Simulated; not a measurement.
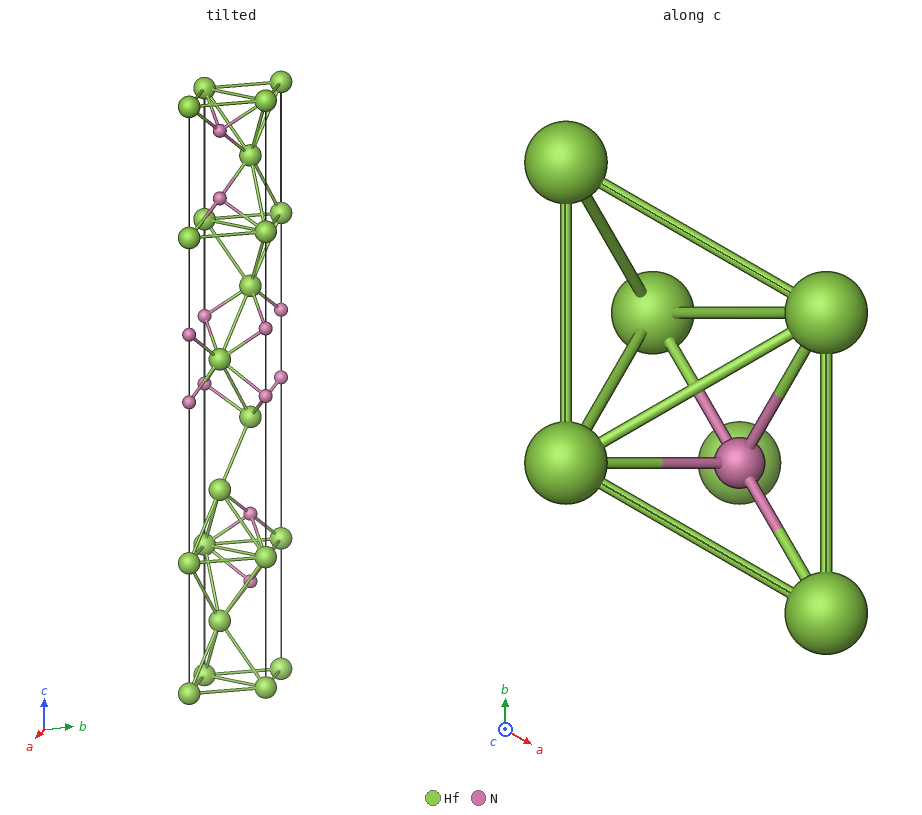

A ball-and-stick rendering, viewed slightly off an axis and along the c axis. Thin lines show the conventional unit cell, with boundary atoms drawn in all their periodic places. Cell: a = 3.16 Å, b = 3.16 Å, c = 23.60 Å, α = 90.00°, β = 90.00°, γ = 120.00°.

The model was built from a structure listed in the Materials Project. Earlier steps of the study may have refined or changed the cell and positions. It went into a calculation with the program.

> Explain the picture.

This is Hf3N2. Its lattice is rhombohedral (trigonal R), its space group R3m (No. 160). The cell comprises 3 formula units: 9 Hf, 6 N. Counting contacts within bonding distance, the coordination numbers are Hf 15 to 18 (mean 16.0) and N 6.

All computed values are from the program, DFT PBEsol, scalar-relativistic, plane waves, PAW. Settings: plane waves up to 420 eV, k-points about 0.19 Å⁻¹ apart, Gaussian smearing of 0.1 eV, no spin polarisation.

> What is the band gap, if any?

No gap: in this calculation bands cross the Fermi level.

> What charge does Bader's analysis assign to each element?

Hf +0.95 to +1.77 e; N -1.83 e.

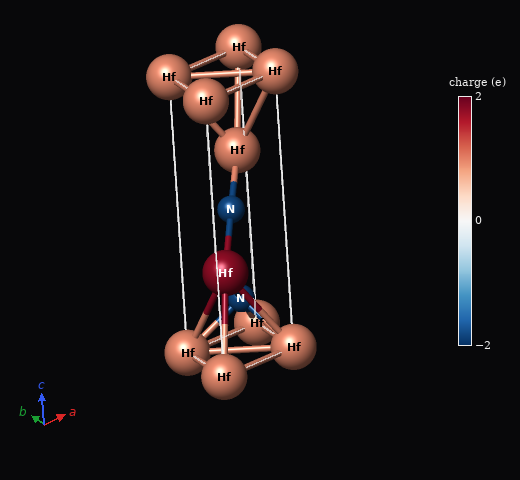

The atoms coloured by those charges. The run's cell of 5 atoms is drawn in a reduced setting, so axes and origin can differ from the first picture.

> Has the structure come to rest?

Yes. All forces vanish to within 0.01 eV/Å. The pressure is 0.0 GPa, close to zero.

Timing: a run of the PBEsol single point behind this (5 atoms in its input) took 4.9 min (wall time) on one thread of Intel Xeon Platinum 8259CL (Skylake/Cascade Lake), with a peak memory of 1.4 GiB. The command was `dft run input.yaml --threads 1 --pin off --max-ram 2560MiB --backend cpu --events-out ev --progress --plain --runs-dir out`. The host was shared with other jobs. The program was a development build.
